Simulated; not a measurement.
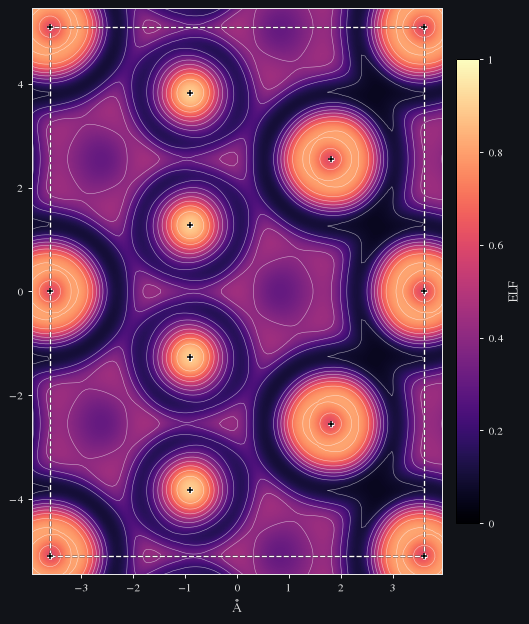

The ELF on a plane through atoms (crosses mark nuclei in the plane).

Computed with DFT, PAW plane waves, PBE.

Candidates:
A. ErSi2Ni2, a = 3.90 Å, b = 3.90 Å, c = 9.44 Å, α = 90.00°, β = 90.00°, γ = 90.00°. Space group I4/mmm; computed pressure about 6 GPa in this cell; computed without spin polarisation; not the lowest SCF solution found, which lies 292 meV/atom lower; no Hubbard U on the f states and no spin–orbit coupling.
B. YbFe2, a = 7.21 Å, b = 7.21 Å, c = 7.21 Å, α = 90.00°, β = 90.00°, γ = 90.00°. Space group Fd-3m; site moments Fe: +1.9 μB (×16) in one cell of 24 atoms, with smaller moments on Yb (up to +0.29 μB) (parallel moments (a ferromagnetic arrangement) in this solution); no Hubbard U on the f states and no spin–orbit coupling; spin-polarised.

> Which candidate gave the map?

Candidate B: YbFe2 on the (110) plane of the conventional cell, which holds Yb and Fe. Fe–Fe (2.55 Å): the ELF is about 0.30 at the midpoint. Yb–Fe (2.99 Å): the ELF is about 0.20 at the midpoint (no shared electron pair shows on this line).

Of two timed runs behind this (inputs of 5 to 6 atoms), the shorter took 62 s of wall time and the longer 90 s, on one thread (processor not recorded). The program was a development build.
